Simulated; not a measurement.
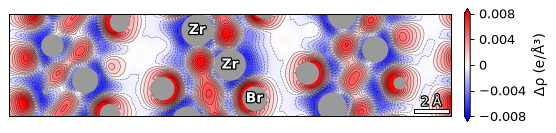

ZrBr: difference of two self-consistent densities at the same geometry, ρ(r2SCAN) − ρ(PBE), on the (111) plane of the conventional cell. Grey discs cover the cores, where the PAW densities can't be compared. Cores are masked to 1.0 Å (Zr) and 0.8 Å (Br).

Space group R-3m; not relaxed (largest force 0.7 eV/Å).

Both runs: unnamed code, scalar-relativistic, plane waves and PAW, same cutoff, k-points and PAW files (made with PBE).

How does the change of level move the electrons?

Answer. Against PBE, and outside the masked cores, the largest gain lies at the edge of the masked core of Br, and the largest loss, 0.007 e/Å³, lies 1.2 Å from a zirconium nucleus and 1.8 Å from a bromine one. Bader charges are Zr +0.65 and Br −0.65 e with PBE and Zr +0.68 and Br −0.68 e with r2SCAN. At this volume the pressure is 2 GPa with PBE and 2 GPa with r2SCAN.

Run times: of two timed runs behind this (inputs of 4 atoms), the shorter needed 67 s of wall time and the longer 88 s, on one thread of Intel Xeon Platinum 8259CL (Skylake/Cascade Lake). The hosts were shared with other jobs. The program was a development build.
